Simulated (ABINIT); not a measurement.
# Nb (Fm-3m) in ABINIT: phonons at a zone-boundary q with PBEsol

Aim: the phonons at a zone-boundary q of Nb with PBEsol.

All numbers are computed with ABINIT 10.8.3 (patched build); they aren't measurements. Logs are shortened: lines on timing, memory, paths and dates and some standing lists are left out, and cuts for length are marked. The log counts tension as positive stress, the text compression.

## (1) The cell of the first run

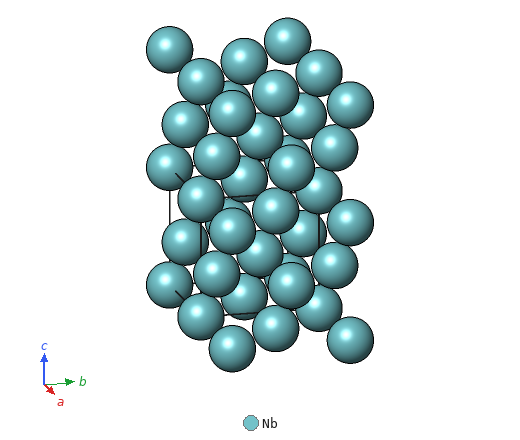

The structure, seen slightly off an axis (niobium teal).

This isn't the form of Nb at room conditions, which is bcc.

## (2) Phonons at a zone-boundary q, PBEsol (volume scaled by 1.08)

run.abi

```
# Datasets
ndtset 3

# Pseudopotentials
pp_dirpath "./"
pseudos "Nb.upf"

# Structure
acell 5.7991653041 5.7991653041 5.7991653041
rprim
     0.0000000000     0.7071067812     0.7071067812
     0.7071067812     0.0000000000     0.7071067812
     0.7071067812     0.7071067812     0.0000000000
ntypat 1
znucl 41
natom 1
typat 1
chkprim 0
chksymtnons 0
tolsym 1.0e-6
xred
            0.0            0.0            0.0

# Plane-wave basis
ecut 37.0

# k points
ngkpt 12 12 12
nshiftk 1
shiftk 0.0 0.0 0.0

# Exchange and correlation
ixc -116133

# Bands and occupations
nband 15
occopt 3
tsmear 0.1 eV

# SCF cycle
nstep 80

# Output
prteig 0
prtebands 0
prtwf 0
prtden 0
prtpot 0

# Dataset 1: ground state
kptopt1 1
tolvrs1 1.0e-15
prtwf1 1
tolwfr1 1.0e-14
nbdbuf1 4
nline1 6

# Dataset 2: atomic displacements at q = 0.5 0.5 0.5
rfphon2 1
rfatpol2 1 1
rfdir2 1 1 1
getwfk2 1
kptopt2 3
nqpt2 1
qpt2 1/2 1/2 1/2
tolvrs2 1.0e-10

# Dataset 3: atomic displacements at q = 0.5 0.0 0.5
rfphon3 1
rfatpol3 1 1
rfdir3 1 1 1
getwfk3 1
kptopt3 3
nqpt3 1
qpt3 1/2 0.0 1/2
tolvrs3 1.0e-10
```

Potentials or basis: PseudoDojo NC SR PBEsol v0.4.1 standard.

The run is started by

```sh
$ mpirun --bind-to none -np 4 abinit run.abi > log 2>&1
```

run.abo:

```text
.Version 10.8.3 of ABINIT
 DATASET    1 : space group Fm -3 m (#225); Bravais cF (face-center cubic)
================================================================================
 Values of the parameters that define the memory need for DATASET  1.
     intxc =       0    ionmov =       0      iscf =       7    lmnmax =       6
     lnmax =       6     mgfft =      32  mpssoang =       3    mqgrid =    3001
     natom =       1  nloc_mem =       1    nspden =       1   nspinor =       1
    nsppol =       1      nsym =      48    n1xccc =    2501    ntypat =       1
    occopt =       3   xclevel =       2
       mpw =        1494          nfft =       32768          nkpt =          72
================================================================================
================================================================================

 DATASET    2 : space group Fm -3 m (#225); Bravais cF (face-center cubic)
================================================================================
 Values of the parameters that define the memory need for DATASET  2 (RF).
     intxc =       0      iscf =       7    lmnmax =       6     lnmax =       6
     mgfft =      32  mpssoang =       3    mqgrid =    3001     natom =       1
  nloc_mem =       1    nspden =       1   nspinor =       1    nsppol =       1
      nsym =      48    n1xccc =    2501    ntypat =       1    occopt =       3
   xclevel =       2
      nfft =       32768          nkpt =        1728
================================================================================
================================================================================

 DATASET    3 : space group Fm -3 m (#225); Bravais cF (face-center cubic)
================================================================================
 Values of the parameters that define the memory need for DATASET  3 (RF).
     intxc =       0      iscf =       7    lmnmax =       6     lnmax =       6
     mgfft =      32  mpssoang =       3    mqgrid =    3001     natom =       1
  nloc_mem =       1    nspden =       1   nspinor =       1    nsppol =       1
      nsym =      48    n1xccc =    2501    ntypat =       1    occopt =       3
   xclevel =       2
      nfft =       32768          nkpt =        1728
================================================================================
================================================================================

--------------------------------------------------------------------------------
------------- Echo of variables that govern the present computation ------------
--------------------------------------------------------------------------------
 -outvars: echo values of preprocessed input variables --------
            acell      5.7991653041E+00  5.7991653041E+00  5.7991653041E+00 Bohr
              amu      9.29063800E+01
          chkprim           0
      chksymtnons           0
             ecut      3.70000000E+01 Hartree
           getwfk1          0
           getwfk2          1
           getwfk3          1
                       outvar_i_n : Printing only first  50 k-points.
              ixc     -116133
           jdtset        1    2    3
                       outvar_i_n : Printing only first  50 k-points.
           kptopt1          1
           kptopt2          3
           kptopt3          3
         kptrlatt       12    0    0      0   12    0      0    0   12
          kptrlen      6.95899837E+01
            natom           1
            nband1         15
            nband2         15
            nband3         15
           nbdbuf1          4
           nbdbuf2          2
           nbdbuf3          2
           ndtset           3
            ngfft          32      32      32
             nkpt1         72
             nkpt2       1728
             nkpt3       1728
            nline1          6
            nline2          4
            nline3          4
             nqpt1          0
             nqpt2          1
             nqpt3          1
            nstep          80
             nsym          48
           ntypat           1
                       prtocc : prtvol=0, do not print more k-points.
                       prtocc : prtvol=0, do not print more k-points.
                       prtocc : prtvol=0, do not print more k-points.
           occopt           3
        optdriver1          0
        optdriver2          1
        optdriver3          1
           prtden           0
        prtebands           0
           prteig           0
            prtwf1          1
            prtwf2          0
            prtwf3          0
              qpt1     0.00000000E+00  0.00000000E+00  0.00000000E+00
              qpt2     5.00000000E-01  5.00000000E-01  5.00000000E-01
              qpt3     5.00000000E-01  0.00000000E+00  5.00000000E-01
           rfphon1          0
           rfphon2          1
           rfphon3          1
            rprim      0.0000000000E+00  7.0710678120E-01  7.0710678120E-01
                       7.0710678120E-01  0.0000000000E+00  7.0710678120E-01
                       7.0710678120E-01  7.0710678120E-01  0.0000000000E+00
[... 163 lines left out ...]
- sigma(2 2)=  1.69298054E+01  sigma(3 1)=  0.00000000E+00
- sigma(3 3)=  1.69298054E+01  sigma(2 1)=  0.00000000E+00

================================================================================
== DATASET  2 ==================================================================

--- !DatasetInfo
iteration_state: {dtset: 2, }
dimensions: {natom: 1, nkpt: 1728, mband: 15, nsppol: 1, nspinor: 1, nspden: 1, mpw: 1524, }
cutoff_energies: {ecut:  37.0, pawecutdg:  -1.0, }
electrons: {nelect:   1.30000000E+01, charge:   0.00000000E+00, occopt:   3.00000000E+00, tsmear:   3.67493222E-03, }
meta: {optdriver: 1, rfphon: 1, }
...

 mkfilename : getwfk/=0, take file _WFK from output of DATASET   1.

 Real(R)+Recip(G) space primitive vectors, cartesian coordinates (Bohr,Bohr^-1):
 R(1)=  0.0000000  4.1006291  4.1006291  G(1)= -0.1219325  0.1219325  0.1219325
 R(2)=  4.1006291  0.0000000  4.1006291  G(2)=  0.1219325 -0.1219325  0.1219325
 R(3)=  4.1006291  4.1006291  0.0000000  G(3)=  0.1219325  0.1219325 -0.1219325
 Unit cell volume ucvol=  1.3790546E+02 bohr^3
 Angles (23,13,12)=  6.00000000E+01  6.00000000E+01  6.00000000E+01 degrees
 setup1 : take into account q-point for computing boxcut.

 getcut: wavevector=  0.5000  0.5000  0.5000  ngfft=  32  32  32
         ecut(hartree)=     37.000   => boxcut(ratio)=   1.95273

--- Pseudopotential description ------------------------------------------------
- pspini: atom type   1  psp file is ./Nb.upf
  41.00000  13.00000  180301                  znucl, zion, pspdat
12 -116133 2 -1 1660                          pspcod,pspxc,lmax,lloc,mmax
     nproj     2     2     2

--------------------------------------------------------------------------------

 ==>  initialize data related to q vector <==

 The list of irreducible perturbations for this q vector is:
    1)    idir= 1    ipert=   1

================================================================================

 The perturbation idir=   2  ipert=   1 is
 symmetric of a previously calculated perturbation.
 So, its SCF calculation is not needed.
[... 46 lines left out ...]
 2DEtotal=    0.3009320910E+01 Ha. Also 2DEtotal=    0.818877936153E+02 eV
    (2DErelax=   -2.1669273523E+03 Ha. 2DEnonrelax=    2.1699366732E+03 Ha)
    (  non-var. 2DEtotal :    3.0093209526E+00 Ha)

================================================================================

 ---- first-order wavefunction calculations are completed ----

 ==> Compute Derivative Database <==

  Dynamical matrix, in cartesian coordinates,
   if specified in the inputs, asr has been imposed
     j1       j2             matrix element
  dir pert dir pert     real part    imaginary part

   1    1   1    1         0.0413774389        -0.0000000451
   1    1   2    1         0.0481049380         0.0000000451
   1    1   3    1         0.0481049380         0.0000000451

   2    1   1    1         0.0481049380         0.0000000451
   2    1   2    1         0.0413774389        -0.0000000451
   2    1   3    1         0.0481049380         0.0000000451

   3    1   1    1         0.0481049380         0.0000000451
   3    1   2    1         0.0481049380         0.0000000451
   3    1   3    1         0.0413774389        -0.0000000451

  Phonon wavevector (reduced coordinates) :  0.50000  0.50000  0.50000
 Phonon energies in Hartree :
  -1.993077E-04 -1.993077E-04  9.013353E-04
 Phonon frequencies in cm-1    :
  -4.374298E+01 -4.374298E+01  1.978202E+02

================================================================================
== DATASET  3 ==================================================================

--- !DatasetInfo
iteration_state: {dtset: 3, }
dimensions: {natom: 1, nkpt: 1728, mband: 15, nsppol: 1, nspinor: 1, nspden: 1, mpw: 1524, }
cutoff_energies: {ecut:  37.0, pawecutdg:  -1.0, }
electrons: {nelect:   1.30000000E+01, charge:   0.00000000E+00, occopt:   3.00000000E+00, tsmear:   3.67493222E-03, }
meta: {optdriver: 1, rfphon: 1, }
...

 mkfilename : getwfk/=0, take file _WFK from output of DATASET   1.

 Real(R)+Recip(G) space primitive vectors, cartesian coordinates (Bohr,Bohr^-1):
 R(1)=  0.0000000  4.1006291  4.1006291  G(1)= -0.1219325  0.1219325  0.1219325
 R(2)=  4.1006291  0.0000000  4.1006291  G(2)=  0.1219325 -0.1219325  0.1219325
 R(3)=  4.1006291  4.1006291  0.0000000  G(3)=  0.1219325  0.1219325 -0.1219325
 Unit cell volume ucvol=  1.3790546E+02 bohr^3
 Angles (23,13,12)=  6.00000000E+01  6.00000000E+01  6.00000000E+01 degrees
 setup1 : take into account q-point for computing boxcut.

 getcut: wavevector=  0.5000  0.0000  0.5000  ngfft=  32  32  32
         ecut(hartree)=     37.000   => boxcut(ratio)=   1.95324

--- Pseudopotential description ------------------------------------------------
- pspini: atom type   1  psp file is ./Nb.upf
  41.00000  13.00000  180301                  znucl, zion, pspdat
12 -116133 2 -1 1660                          pspcod,pspxc,lmax,lloc,mmax
     nproj     2     2     2

--------------------------------------------------------------------------------

 ==>  initialize data related to q vector <==

 The list of irreducible perturbations for this q vector is:
    1)    idir= 1    ipert=   1
    2)    idir= 2    ipert=   1

================================================================================

 The perturbation idir=   3  ipert=   1 is
 symmetric of a previously calculated perturbation.
 So, its SCF calculation is not needed.
[... 86 lines left out ...]
 2DEtotal=    0.1237140223E+01 Ha. Also 2DEtotal=    0.336643004494E+02 eV
    (2DErelax=   -1.9304015765E+03 Ha. 2DEnonrelax=    1.9316387168E+03 Ha)
    (  non-var. 2DEtotal :    1.2371397341E+00 Ha)

================================================================================

 ---- first-order wavefunction calculations are completed ----

 ==> Compute Derivative Database <==

  Dynamical matrix, in cartesian coordinates,
   if specified in the inputs, asr has been imposed
     j1       j2             matrix element
  dir pert dir pert     real part    imaginary part

   1    1   1    1         0.0367866062         0.0000000325

   2    1   2    1         0.0687364964         0.0000000649

   3    1   3    1         0.0367866062         0.0000000325

  Phonon wavevector (reduced coordinates) :  0.50000  0.00000  0.50000
 Phonon energies in Hartree :
   4.660602E-04  4.660602E-04  6.370755E-04
 Phonon frequencies in cm-1    :
   1.022884E+02  1.022884E+02  1.398219E+02

== END DATASET(S) ==============================================================
================================================================================

 -outvars: echo values of variables after computation  --------
            acell      5.7991653041E+00  5.7991653041E+00  5.7991653041E+00 Bohr
           etotal1    -6.2235147781E+01
           etotal2     3.0093209098E+00
           etotal3     1.2371402230E+00
            fcart1    -0.0000000000E+00 -0.0000000000E+00 -0.0000000000E+00
            fcart2     0.0000000000E+00  0.0000000000E+00  0.0000000000E+00
            fcart3     0.0000000000E+00  0.0000000000E+00  0.0000000000E+00
            rprim      0.0000000000E+00  7.0710678120E-01  7.0710678120E-01
                       7.0710678120E-01  0.0000000000E+00  7.0710678120E-01
                       7.0710678120E-01  7.0710678120E-01  0.0000000000E+00
           strten1     5.7543238950E-04  5.7543238950E-04  5.7543238950E-04
                       0.0000000000E+00  0.0000000000E+00  0.0000000000E+00
           strten2     0.0000000000E+00  0.0000000000E+00  0.0000000000E+00
                       0.0000000000E+00  0.0000000000E+00  0.0000000000E+00
           strten3     0.0000000000E+00  0.0000000000E+00  0.0000000000E+00
                       0.0000000000E+00  0.0000000000E+00  0.0000000000E+00
 Calculation completed.
```

Wall time 5.7 min (4 MPI ranks of Arm Neoverse V2, shared host); peak memory 1.3 GiB.

What came out:

```
Free energy              : -1693.5046 eV
Pressure                 : -16.9 GPa
Band gap on the k mesh   : none (metal or under the smearing width)
Highest phonon frequency : 198 cm⁻¹
Most unstable mode       : 44i cm⁻¹
```

Phonon frequencies in cm⁻¹ (negative: imaginary):
| q point | frequencies |
| --- | --- |
| (0.500, 0.500, 0.500) | -44 -44 198 |
| (0.500, 0.000, 0.500) | 102 102 140 |

Caveat: some modes are imaginary.
